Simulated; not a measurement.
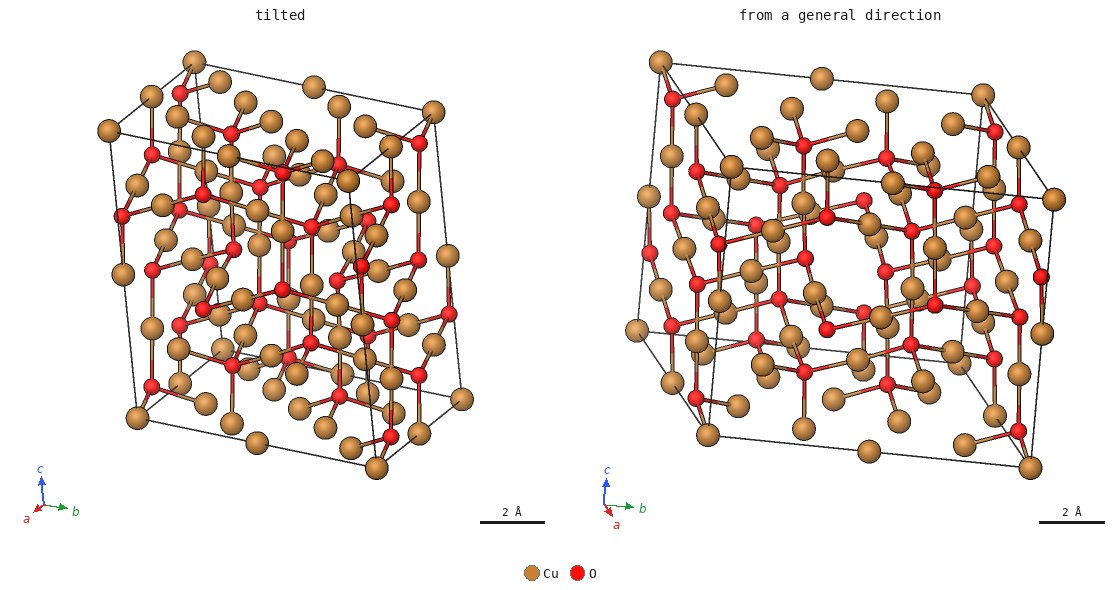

An orthographic ball-and-stick view of the structure, slightly off an axis and from a general direction. Lines trace the edges of the supercell. The host is Cu$_{2}$O, in a cell of 72 sites, and the cell is neutral.

Spot the defect.

Answer. A copper vacancy. Around the empty site lie two O at about 1.8 Å.

Calculation details: unnamed code, DFT PBE, scalar-relativistic, plane waves, PAW; a cutoff energy of 420 eV, a 2×2×2 k-point grid, Gaussian smearing of 0.02 eV, collinear spins.

Does the defect leave unpaired spin?

Answer. No net moment in this solution.

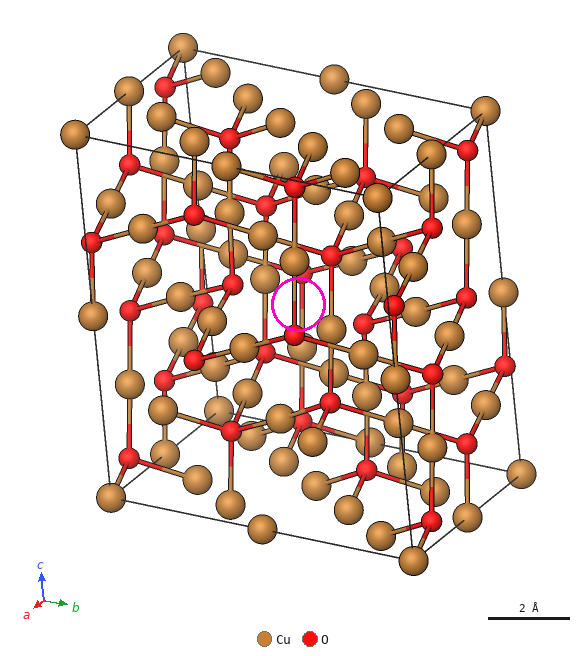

The same cell with a ring at the defect's site.

The atoms were relaxed in the host's cell with the program, DFT PBE, scalar-relativistic, plane waves, PAW.

The PBE relaxation behind this (71 atoms in its input) took 4.8 min (wall time) on 8 threads of Intel Xeon 6975P-C (Granite Rapids), with a peak memory of 14 GiB. The machine was shared with other jobs. The program was a development build.
